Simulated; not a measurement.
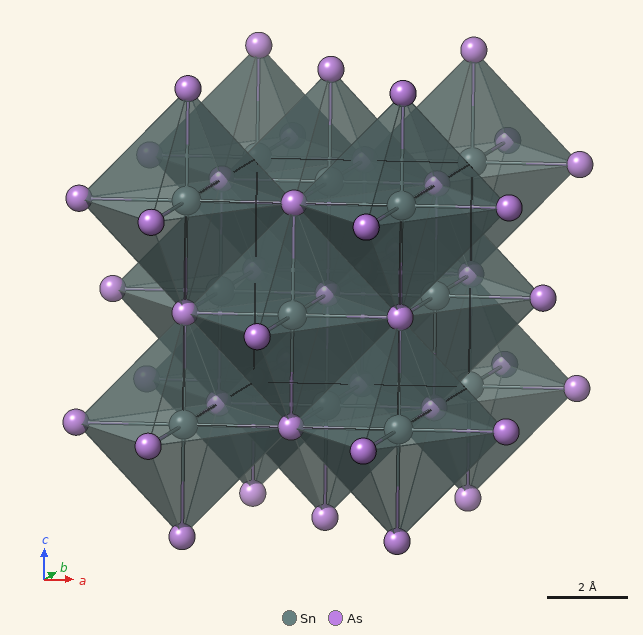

The crystal in a polyhedral representation, seen slightly off an axis. Lines trace the edges of the drawn cell (a repeat of the simulation cell). Some neighbours outside the box are added.

Cell constants: a = 5.713 Å, b = 5.713 Å, c = 5.723 Å, α = 87.57°, β = 87.57°, γ = 90.00°.

The composition is SnAs.

**How is Sn coordinated?**

Six As in an octahedral arrangement at about 2.9 Å.

**How is As coordinated?**

Six Sn in an octahedral arrangement at about 2.9 Å.

**Is the bonded network molecular, chain-like, layered or three-dimensional?**

The bonds build a three-dimensional framework.

**State the type of polyhedra and their mode of sharing.**

The polyhedra are SnAs6 octahedra; they share corners and edges.

Source of the structure: a structure based on an entry of the Crystallography Open Database. Later steps of the study changed the cell or its atoms. It went into a calculation with the program.

Cost: the PBEsol single point behind this (4 atoms in its input) took 3 min of wall time on one thread of Arm Neoverse V1, with a peak memory of 1.3 GiB. The host was shared, and the program was a development build.
